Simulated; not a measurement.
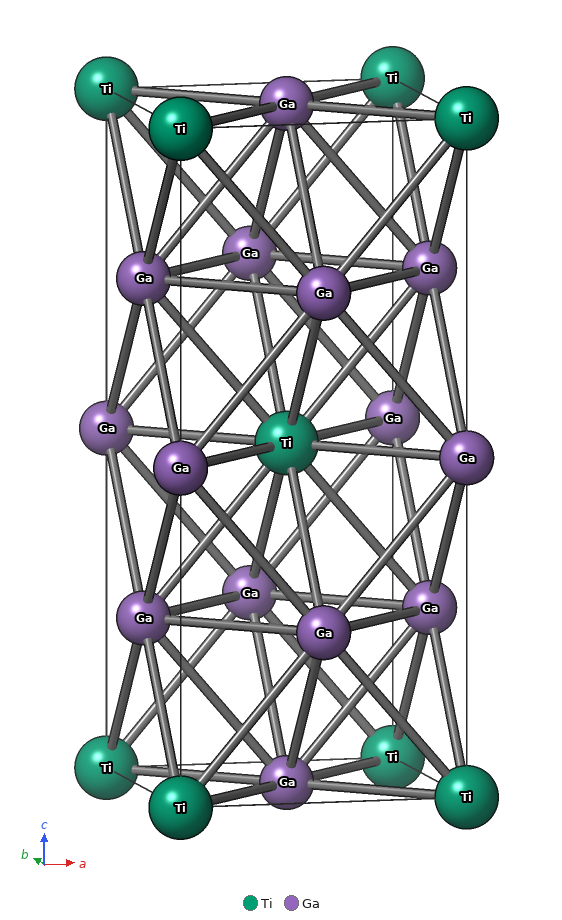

Crystal structure, ball-and-stick style, seen slightly off an axis. One conventional unit cell is framed, with atoms on its boundary repeated. Cell: a = 3.80 Å, b = 3.80 Å, c = 8.82 Å, α = 90.00°, β = 90.00°, γ = 90.00°.

Provenance: a structure as deposited in the Crystallography Open Database. Earlier steps of the study may have refined or changed the cell and positions. The program was used for an electronic-structure calculation on it.

Question: Summary of the structure:

Answer: The formula is TiGa3. The lattice is body-centred tetragonal and the space group I4/mmm (No. 139). The cell comprises 2 formula units: 2 Ti, 6 Ga. Ti sits among twelve Ga in a distorted cuboctahedral arrangement at about 2.7 to 2.9 Å. Ga sits among eight Ga and four Ti in a distorted cuboctahedral arrangement (about 2.7 to 2.9 Å to Ga, 2.7 to 2.9 Å to Ti). The bonds build a three-dimensional framework.

Method: DFT PBEsol, scalar-relativistic, plane waves, PAW; a basis cut at 420 eV, k-points about 0.13 Å⁻¹ apart, Gaussian smearing of 0.1 eV, no spin polarisation.

Question: Is the electronic structure metallic or gapped?

Answer: No gap: in this calculation bands cross the Fermi level.

Question: What are the atomic charges by Bader's partition?

Answer: Ti +1.06 e; Ga -0.42 to -0.32 e.

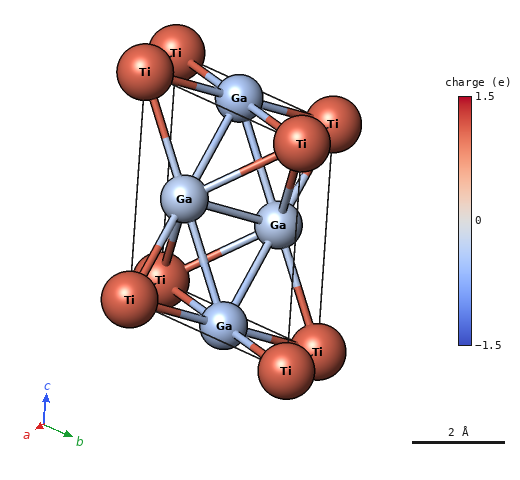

The atoms coloured by those charges. The run's cell of 4 atoms is drawn in a reduced setting, so axes and origin can differ from the first picture.

Question: Is the structure in equilibrium?

Answer: No. All forces vanish to within 0.01 eV/Å. The pressure is -4.7 GPa, so the cell would contract.

The PBEsol single point behind this (4 atoms in its input) needed 87 s (wall time) on one thread of Intel Xeon 6975P-C (Granite Rapids), with a peak memory of 1.4 GiB. Command: `dft run input.yaml --threads 1 --pin off --max-ram 2560MiB --backend cpu --events-out ev --progress --plain --runs-dir out`. The host was shared, and the program was a development build.
